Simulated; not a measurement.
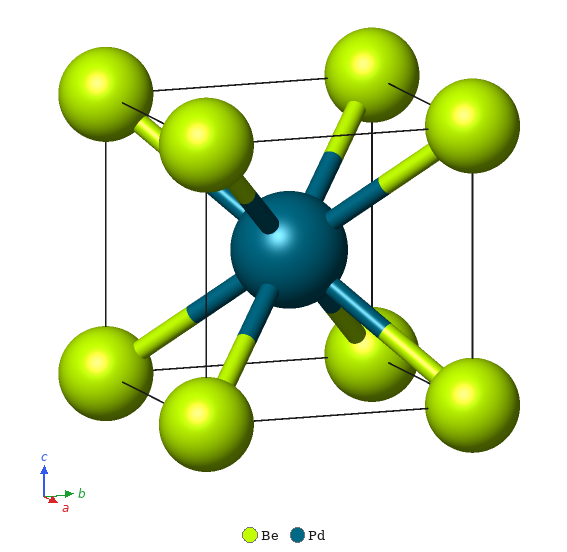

Ball-and-stick drawing of the structure, looking slightly off an axis. The conventional unit cell is drawn as a box. Cell: a = 2.81 Å, b = 2.81 Å, c = 2.81 Å, α = 90.00°, β = 90.00°, γ = 90.00°.

The structure was taken from a structure as deposited in the Crystallography Open Database. Earlier steps of the study may have refined or changed the cell and positions. A calculation with the program used it as input.

### Caption:

The stoichiometry is BePd. It takes space group Pm-3m (No. 221) on a primitive cubic lattice. Among the common structure types it is caesium chloride (CsCl, B2) type. In the cell are 1 Be, 1 Pd, which makes 1 formula unit. Each Be atom has eight Pd in a cubic arrangement at about 2.4 Å around it. Pd bonds to eight Be in a cubic arrangement at about 2.4 Å. Some metal-metal contacts may not be counted. The bonds build a three-dimensional framework.

The calculation used DFT r2SCAN, scalar-relativistic, plane waves, PAW, with plane waves to 500 eV, a 14×14×14 mesh of k-points, Gaussian smearing of 0.1 eV, no spin polarisation.

### Metal or not?

No gap: in this calculation bands cross the Fermi level.

### What net charge does each kind of atom have (Bader)?

Be +1.53 e; Pd -1.53 e.

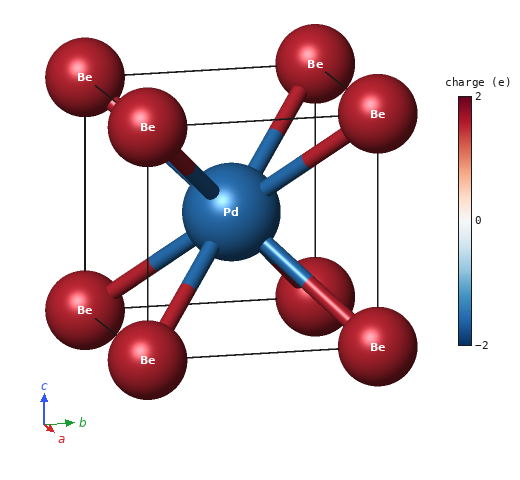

The atoms coloured by those charges. The run's cell of 2 atoms is drawn.

### Do the forces and the stress vanish for this geometry?

Yes. All forces vanish to within 0.01 eV/Å. The pressure is 0.0 GPa, close to zero.

Timing: the r2SCAN single point behind this (2 atoms in its input) took 19 s (wall time) on one thread of Arm Neoverse V2, with a peak memory of 0.39 GiB. The command was `dft run input.yaml --threads 1 --pin off --max-ram 2560MiB --backend cpu --events-out ev --progress --plain --runs-dir out`. The host was shared, and the program was a development build.
